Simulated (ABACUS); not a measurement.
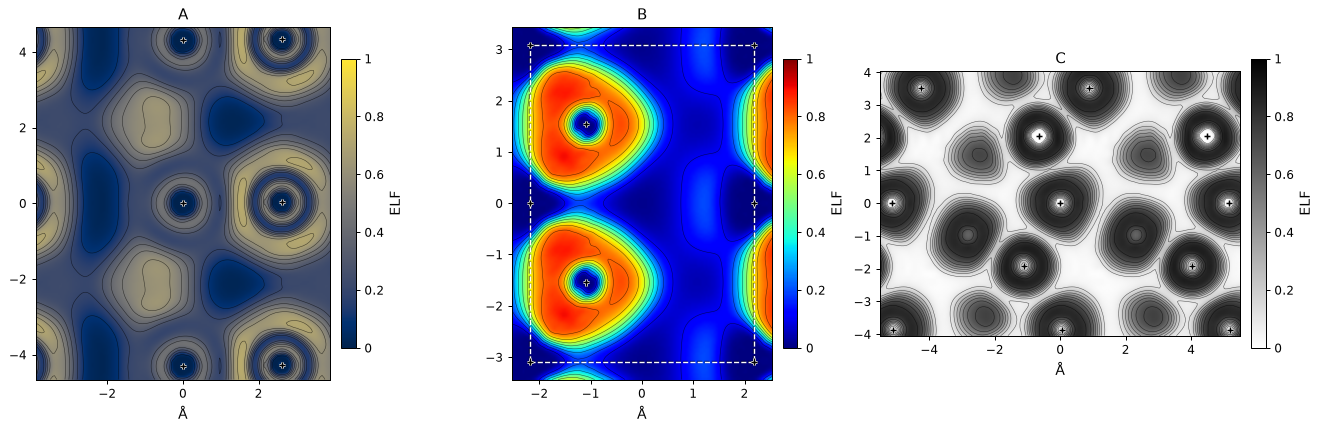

The electron localisation function of 3 systems, each on a plane through atoms (crosses mark nuclei in the plane).

Computed with Kohn-Sham DFT of a periodic cell, PBE, PseudoDojo NC SR 0.4.1 PBE standard in ABACUS.

System 1: ZrO₂, the (011) plane of the conventional cell. Space group P1; changed on purpose from its base cell (atoms moved at random by about 0.05 A); not relaxed (largest force 1.3 eV/Å); computed pressure about 6 GPa in this cell.

```cif
data_structure
_symmetry_space_group_name_H-M 'P 1'
_symmetry_Int_Tables_number 1
_cell_length_a 5.1487
_cell_length_b 5.2023
_cell_length_c 5.3231
_cell_angle_alpha 90.000
_cell_angle_beta 99.164
_cell_angle_gamma 90.000
_cell_volume 140.76
loop_
_atom_site_label
_atom_site_type_symbol
_atom_site_fract_x
_atom_site_fract_y
_atom_site_fract_z
_atom_site_occupancy
Zr1 Zr 0.27209 0.46094 0.70766 1
Zr2 Zr 0.72466 0.95978 0.78699 1
Zr3 Zr 0.73566 0.54447 0.29032 1
Zr4 Zr 0.27946 0.03798 0.20890 1
O1 O 0.06237 0.15917 0.84232 1
O2 O 0.92925 0.66522 0.65365 1
O3 O 0.92736 0.84025 0.15603 1
O4 O 0.06389 0.32970 0.34890 1
O5 O 0.45814 0.75296 0.98770 1
O6 O 0.55011 0.24035 0.51974 1
O7 O 0.54967 0.25014 0.02449 1
O8 O 0.45197 0.75389 0.48110 1
```

System 2: AlN, the (11̄0) plane of the conventional cell. Space group F-43m; a structure from a database of computed crystals, not necessarily the ambient phase; computed pressure about 6 GPa in this cell.

```
Al N
1.0
     3.08863    1.78322   -2.52186
     0.00000    3.56645    2.52186
     3.08863   -1.78322    2.52186
Al N
4 4
Cartesian
  0.0000 0.0000 0.0000
  1.5443 0.8916 2.5219
  1.5443 2.6748 0.0000
  3.0886 0.0000 0.0000
  1.5443 0.8916 0.6305
  3.0886 1.7832 3.1523
  3.0886 3.5664 0.6305
  4.6329 0.8916 0.6305
```

System 3: InAs, the (11̄0) plane of the conventional cell. Space group P1; a structure from a database of computed crystals, not necessarily the ambient phase; changed on purpose from its base cell (atoms moved at random by about 0.05 A); not relaxed (largest force 0.5 eV/Å); computed pressure about 2 GPa in this cell.

```cif
data_structure
_symmetry_space_group_name_H-M 'P 1'
_symmetry_Int_Tables_number 1
_cell_length_a 4.3114
_cell_length_b 4.3114
_cell_length_c 7.0888
_cell_angle_alpha 90.000
_cell_angle_beta 90.000
_cell_angle_gamma 120.000
_cell_volume 114.11
loop_
_atom_site_label
_atom_site_type_symbol
_atom_site_fract_x
_atom_site_fract_y
_atom_site_fract_z
_atom_site_occupancy
In1 In 0.32378 0.65947 0.00208 1
In2 In 0.65220 0.33026 0.49900 1
As1 As 0.33238 0.66367 0.37095 1
As2 As 0.66307 0.32773 0.87654 1
```

Match each panel to its system.

Panel A is system 3, InAs: the plane holds In and As. In–As (2.62 Å): the ELF peaks at about 0.75 between the atoms. Panel B is system 2, AlN: the plane holds Al and N. Al–N (1.89 Å): the ELF peaks at about 0.90 in the valence shell of N, 0.8 Å from its nucleus, and is about 0.85 at the midpoint. Panel C is system 1, ZrO₂: the plane holds Zr and O.

Wall times: PBE band structure (2 atoms), 4.6 s; PBE single point (2 runs, 4 to 12 atoms), 2 to 2.9 min each. They ran on 4 MPI ranks of various AMD EPYC and Intel Xeon processors. Launch command of the longest: `OMP_NUM_THREADS=1 mpirun -np 4 abacus > log`. Each time covers all that its run computed. The hosts were shared with other jobs, which can slow a run.
